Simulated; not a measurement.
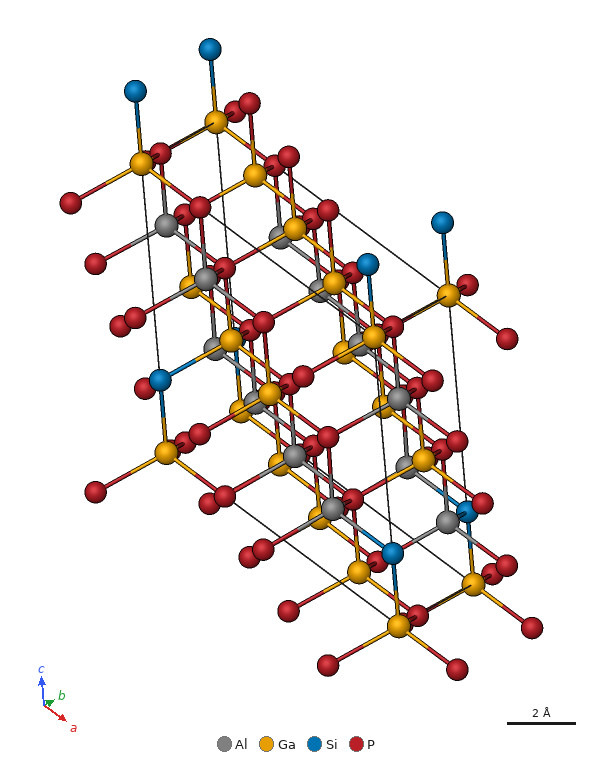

This ball-and-stick model is shown slightly off an axis. Lines trace the edges of the simulation cell. A few atoms beyond the faces are included.

The composition is Al8Ga8SiP15.

### What is the coordination of P?

Each P has two Al and two Ga in a tetrahedral arrangement (about 2.4 Å to Al, 2.4 Å to Ga).

### Describe the bonded network.

The bonds build a three-dimensional framework.

The structure was taken from a structure listed in the Materials Project, repeated into a supercell with a point defect put in. The atoms were relaxed in a fixed cell with the program, DFT PBE, scalar-relativistic, plane waves, PAW.

Run time: a run of the PBE relaxation behind this (32 atoms in its input) took 86 s of wall time on 4 threads of Arm Neoverse V2, with a peak memory of 2.1 GiB. The host was shared with other jobs. The program was a development build.
